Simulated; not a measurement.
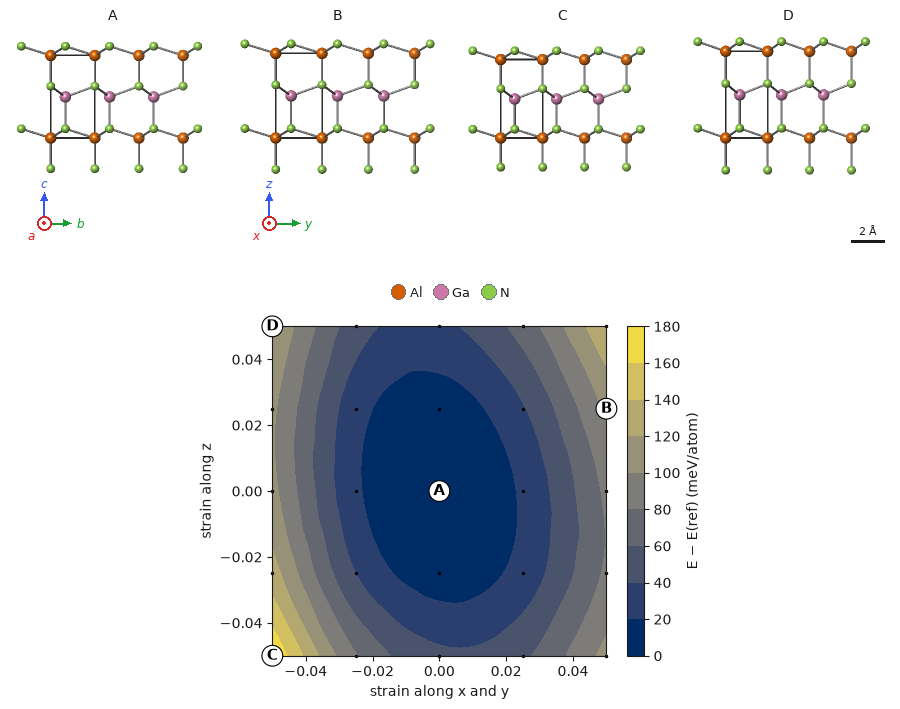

Energy scan for a crystal of AlGaN2 (P3m1), in which the cell is strained equally along x and y and separately along z, with the atoms kept at their fractional coordinates. x, y and z are the Cartesian axes of the input. The map is interpolated between the computed points (dots). The lettered frames are marked on it. The picture is a ball-and-stick view of the cell of the calculation, repeated 2 × 3 × 1 with one cell outlined, seen along the a axis.

These are results of DFT r2SCAN, scalar-relativistic, plane waves, PAW, not measurements. (plane-wave cutoff 500 eV; k-point mesh 12 × 12 × 6; occupations gaussian; smearing width 0.05 eV; no spin polarisation). Energies (free energies at the smearing named) are counted from the cell as listed in its source, which wasn't relaxed.

### Describe the energy landscape.

In pairs of (strain along x and y; strain along z): the lowest computed point lies at (0.000, 0.000) (0.0 meV/atom), the highest at (−0.050, −0.050) (178.1 meV/atom). The valley is tilted: raising the in-plane strain is made harder by raising the strain along z (cross term 0.18 of the geometric mean of the two curvatures). Over the ranges scanned the energy rises more along the first axis, the in-plane strain. The pressure runs from −22.3 GPa at (0.050, 0.050) to 42.2 GPa at (−0.050, −0.050). The frames lie at A (0.000, 0.000): 0.0 meV/atom, B (0.050, 0.025): 103.4 meV/atom, C (−0.050, −0.050): 178.1 meV/atom, D (−0.050, 0.050): 119.4 meV/atom.

Timing: 25 of the runs behind this (r2SCAN single point; inputs of 4 atoms) needed 22 to 41 s of wall time each (median 28 s), on one thread of Arm Neoverse V2 or Intel Xeon at 2.5 GHz (Skylake/Cascade Lake). Launch command: `dft run input.yaml --threads 1 --pin off --max-ram 2560MiB --backend cpu --events-out ev --progress --plain --runs-dir out`. The hosts were shared with other jobs. The program was a development build.
